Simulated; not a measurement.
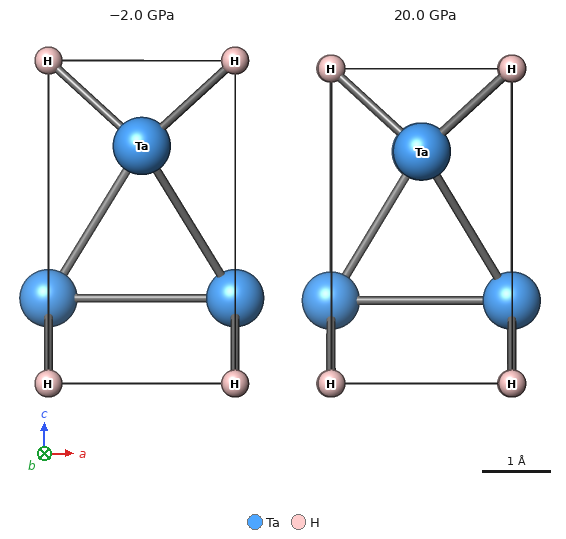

Crystalline Ta2H (set up in C222), relaxed (cell and atoms) at several target pressures. The picture shows the first and the last member. The picture is a ball-and-stick view of the cell of the calculation, seen along the b axis.

Computed with an electronic-structure code: DFT PBEsol, scalar-relativistic, plane waves, PAW. (plane-wave cutoff 420 eV; k-point mesh 16 × 16 × 10; occupations gaussian; smearing width 0.1 eV; no spin polarisation; cell and atoms relaxed; force threshold 0.008 eV/Å)

| pressure (GPa) | volume (Å³/atom) | a (Å) | c (Å) |
| --- | --- | --- | --- |
| −2.0 | 12.782 | 2.915 | 4.771 |
| 0.0 | 12.664 | 2.906 | 4.758 |
| 2.0 | 12.547 | 2.897 | 4.747 |
| 5.0 | 12.385 | 2.884 | 4.729 |
| 10.0 | ? | ? | ? |
| 20.0 | 11.698 | 2.830 | 4.653 |

**Fill in the missing row.**

Murnaghan's form V = V₀(1 + B′P/B₀)^(−1/B′), with V₀ = 12.664 Å³ from the row at zero pressure, fits the other rows with B₀ = 215 GPa and B′ = 3.86 (largest miss 0.003 Å³). At 10.0 GPa it gives 12.664 × (1 + 3.86 × 10.0/215)^(−1/3.86) = 12.134 Å³ per atom. The calculation gives 12.135 Å³/atom (a = 2.865 Å, c = 4.702 Å). The estimate is 0.001 Å³/atom too low. From the first member to the last: Ta–Ta 3.388 → 3.261 Å, Ta–Ta 3.039 → 2.944 Å, Ta–Ta 3.463 → 3.370 Å.

The whole series:

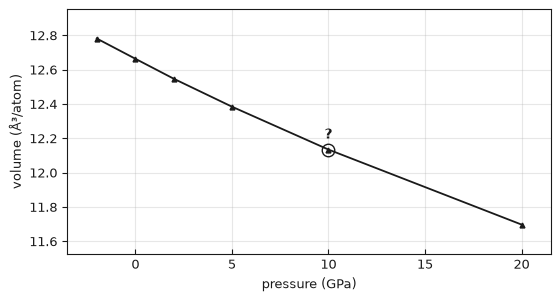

Timing: 6 of the runs behind this (inputs of 3 atoms) needed 61 s to 5.6 min of wall time each (median 79 s), on one thread (processor not recorded). Among them: PBEsol cell relaxation, 5.6 min. The program was a development build.
